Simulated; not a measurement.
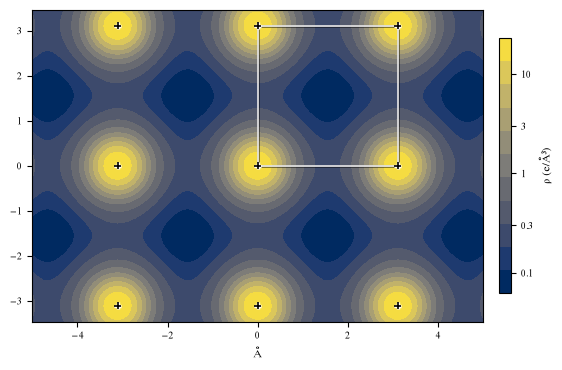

The valence electron density on a plane through atoms (crosses mark nuclei in the plane).

Method: DFT PBE, scalar-relativistic, plane waves, PAW.

Candidates:
A. ZrC, a = 4.71 Å, b = 4.71 Å, c = 4.71 Å, α = 90.00°, β = 90.00°, γ = 90.00°. Space group Fm-3m; a cell that goes back to a database of computed crystals (as listed there, or changed since), not necessarily the ambient phase.
B. BeNi (interface cell), a = 3.69 Å, b = 4.52 Å, c = 13.12 Å, α = 90.00°, β = 90.00°, γ = 90.00°. Computed pressure about −2 GPa in this cell; computed without spin polarisation.
C. Sb, a = 3.11 Å, b = 3.11 Å, c = 3.11 Å, α = 90.00°, β = 90.00°, γ = 90.00°. Space group Pm-3m; computed without spin polarisation.

> Which system is this?

Candidate C: Sb on the (001) plane of the conventional cell, which holds Sb. Sb–Sb (3.11 Å): ρ is about 0.25 e/Å³ halfway.

Wall times: PBE cell relaxation (2 runs), 6.4 to 9.7 s each on one thread; PBE single point (24 atoms), 5.2 min on 4 threads. They ran on various Arm Neoverse and Intel Xeon processors. This isn't a like-for-like benchmark. The hosts were shared, so the times are rough. The program was a development build.
